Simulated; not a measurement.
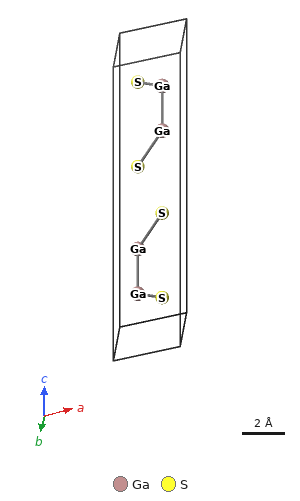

Phonons of crystalline GaS, space group P6₃/mmc (No. 194), at the zone centre. Style: ball-and-stick. Shown: the cell of the calculation, from a free direction.

These are results of an electronic-structure code, DFT PBEsol, scalar-relativistic, plane waves, PAW, not measurements. Set-up: plane-wave cutoff 420 eV; k-point mesh 12 × 12 × 2; occupations fixed; no spin polarisation.

Frequencies are those without the non-analytic (LO–TO) term.

> Which optical modes does it have, at what frequencies, and is it stable there?

The calculation's cell holds 8 atoms, so there are 21 optical modes, in 11 levels when close ones are counted together. The lowest is so near zero that its sign isn't certain.

| level | symmetry | frequency (cm⁻¹) | activity |
| --- | --- | --- | --- |
| 1 | E₂g | 14 | Raman-active |
| 2 | B₁g | 22 | silent |
| 3 | E₂u | 68 | silent |
| 4 | E₁g | 69 | Raman-active |
| 5 | B₂u | 177 | silent |
| 6 | A₁g | 179 | Raman-active |
| 7 | 4-fold | 286 | not assigned |
| 8 | 4-fold | 291 | not assigned |
| 9 | A₂u | 320 | infrared-active |
| 10 | B₁g | 333 | silent |
| 11 | two close modes | 358 | not assigned |

The displacement patterns (one member of each degenerate set), 6 of the levels:

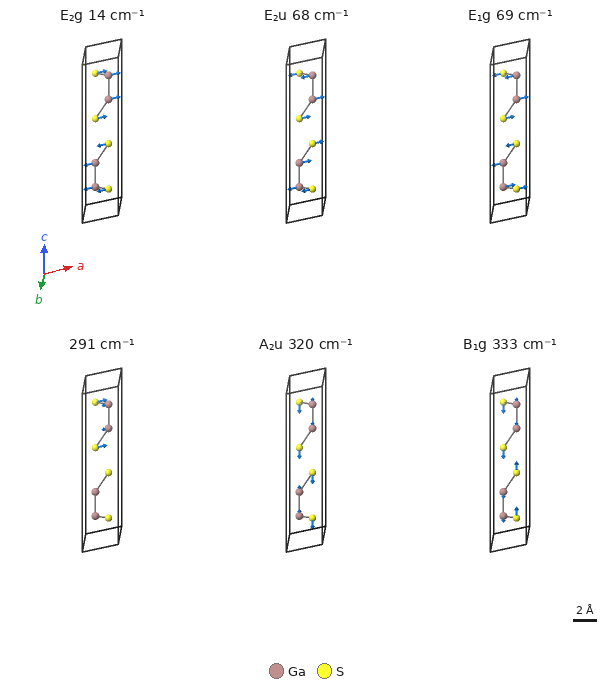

Run time: the PBEsol phonon run behind this needed 7.7 min on 2 threads of Arm Neoverse V1, with a peak memory of 3 GiB. The command was `dft run input.yaml --threads 2 --pin off --max-ram 7168MiB --backend cpu --events-out ev --progress --plain --runs-dir out`. The host was shared, so the time is rough. The program was a development build.
